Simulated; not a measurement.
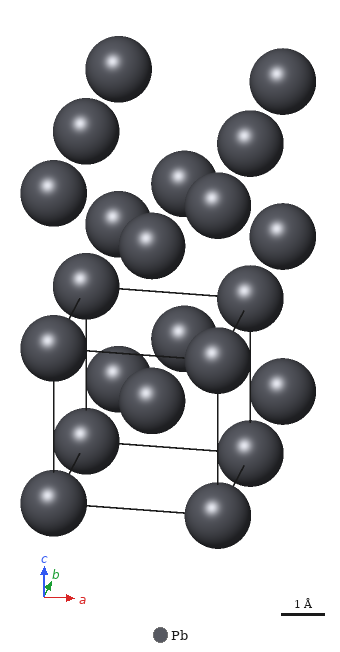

This is a symmetric starting cell of Pb. The picture is a spheres-only view of the conventional cell (2 times the calculation's cell), repeated 1 × 2 × 2 with one cell outlined, seen from a free direction. Lengths and directions refer to the drawn axes.

All numbers below come from DFT r2SCAN, scalar-relativistic, plane waves, PAW. Settings: plane-wave cutoff 500 eV; k-point mesh 16 × 16 × 16; occupations gaussian; smearing width 0.1 eV; no spin polarisation.

Change: All lengths are scaled by +1.5 % (volume +4.6 %), the atoms keeping their fractional coordinates. No relaxation follows. The starting cell wasn't computed here and needn't be at equilibrium, so the pressure needn't be due to the change alone.

Q: Predict the response.

A: The pressure is −1.8 GPa (not all of it need come from the change, since the unchanged cell can be under pressure at this level too). All forces vanish by symmetry. Among the bonded contacts that change: Pb–Pb 3.429 → 3.480 Å. The space group stays Im-3m (No. 229).

Drawn alike, the variant:

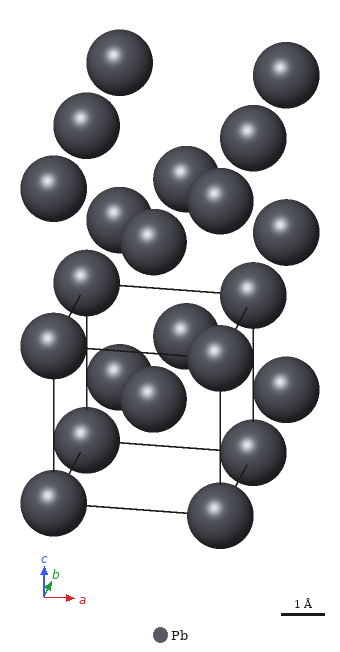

Run time: the r2SCAN single point behind this took 3.1 s (wall time) on one thread (processor not recorded). The program was a development build.
